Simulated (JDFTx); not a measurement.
**A series of single points on Sb**

System: Sb (R-3m, 2 atoms in the cell).
Method: Kohn-Sham DFT of a periodic cell, PBEsol, PseudoDojo-SR-PBEsol-0.4.1-standard, no spin polarisation (JDFTx 1.7.0 (patched build)).

The 7 runs differ only in the geometry, by an even scaling of the cell at fixed fractional positions. The structure derives from an entry of the Crystallography Open Database.

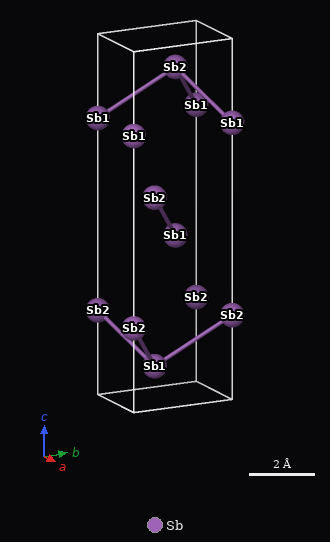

Figure 1. The structure of run 4 (ball-and-stick view of the cell 3 times as large as that of the calculation, set on its symmetry axes, seen slightly off an axis; atoms are numbered from 1 in the order of the input). An atom can appear more than once, as a periodic image.

**Input of run 4**
```
lattice \
    4.0708480177    -4.0708480177     0.0000000000 \
    2.3503051989     2.3503051989    -4.7006103977 \
    7.1015907763     7.1015907763     7.1015907763
coords-type Lattice
ion Sb     0.7665100000     0.7665100000     0.7665100000 1
ion Sb     0.2334900000     0.2334900000     0.2334900000 1

ion-species pseudo/Sb.upf
elec-cutoff 40 320
elec-ex-corr gga-PBEsol
kpoint-folding 8 8 8
elec-smearing Fermi 0.0018374661
elec-n-bands 22
electronic-SCF nIterations 100 energyDiffThreshold 1e-09
electronic-minimize nIterations 30 energyDiffThreshold 1e-7
forces-output-coords Cartesian

dump-name run.$VAR
dump End Ecomponents EigStats BandEigs Kpoints Forces Stress
```

Command:
```bash
jdftx -c 1 -i Sb.in -o Sb.out
```

Lattice vectors (Å) and fractional positions of run 4:
```
   2.154200    1.243728    3.758000
  -2.154200    1.243728    3.758000
   0.000000   -2.487456    3.758000
Sb  0.766510  0.766510  0.766510
Sb  0.233490  0.233490  0.233490
```

Run 5 differs from it as follows:
```diff
-    4.0708480177    -4.0708480177     0.0000000000 \
-    2.3503051989     2.3503051989    -4.7006103977 \
-    7.1015907763     7.1015907763     7.1015907763
+    4.0978080617    -4.0978080617     0.0000000000 \
+    2.3658705876     2.3658705876    -4.7317411752 \
+    7.1486225494     7.1486225494     7.1486225494
```

**Results, with one run withheld**

| run | volume per atom (Å³) | free energy per atom, from the lowest run given (meV) | pressure (GPa) |
| --- | --- | --- | --- |
| 1 | 28.393 | 22.84 | 4.09 |
| 2 | 28.998 | 9.95 | 2.56 |
| 3 | 29.602 | 2.54 | 1.20 |
| 4 | 30.206 | 0.00 | −0.02 |
| 5 | 30.810 | ? | ? |
| 6 | 31.414 | 7.52 | −2.09 |
| 7 | 32.018 | 16.74 | −2.97 |

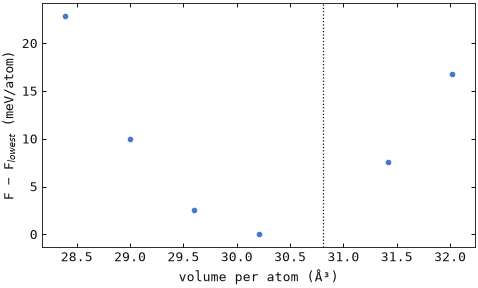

Figure 2. Free energy per atom of the runs given; the dotted line marks run 5.

Fit the runs given and predict run 5.

A cubic polynomial in V^(−2/3) (the Birch–Murnaghan form), fitted to the 6 runs given, misses them by at most 0.01 meV per atom. With x = V^(−2/3) − 0.10344 Å⁻², it reads F = 0.19545 + 983.76 x + 1.153e+06 x² + 2.995e+06 x³ (meV per atom). At run 5 it gives 1.81 meV per atom, and the run itself gives 1.81. The slope of the fit gives a pressure −dF/dV of −1.02 GPa there, and the run prints −1.11 GPa. The two needn't agree exactly: the fit is approximate, and the printed stress is taken on a finite basis. The fit has its minimum at 30.246 Å³ per atom, where V d²F/dV² gives 57.4 GPa. Cell shape and fractional positions are held, so this is the stiffness under even scaling; the relaxed bulk modulus wasn't computed.

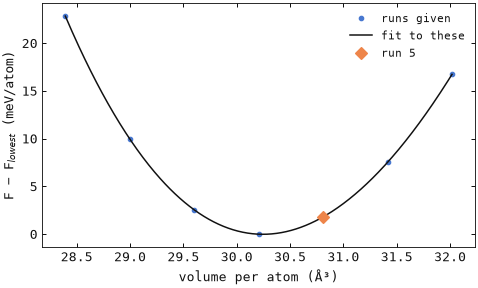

Figure 3. The fit and the withheld run.

**Some lines of the output (run 5)**
```
[...]
unit cell volume = 415.83
     Etot =     -160.6764449406327913
        F =     -160.6765467570468218
	HOMO-LUMO gap: +0.001567
	Optical gap  : +0.014878 at state 4 ( [ +0.000000 +0.000000 +0.500000 ] spin 0 )
```

Cost: 7 timed runs behind this (PBEsol equation of state; inputs of 2 atoms) needed 3.2 to 6.2 min of wall time each (median 5.1 min), on one thread of Intel Xeon Platinum 8488C (Sapphire Rapids). The hosts were shared with other jobs.
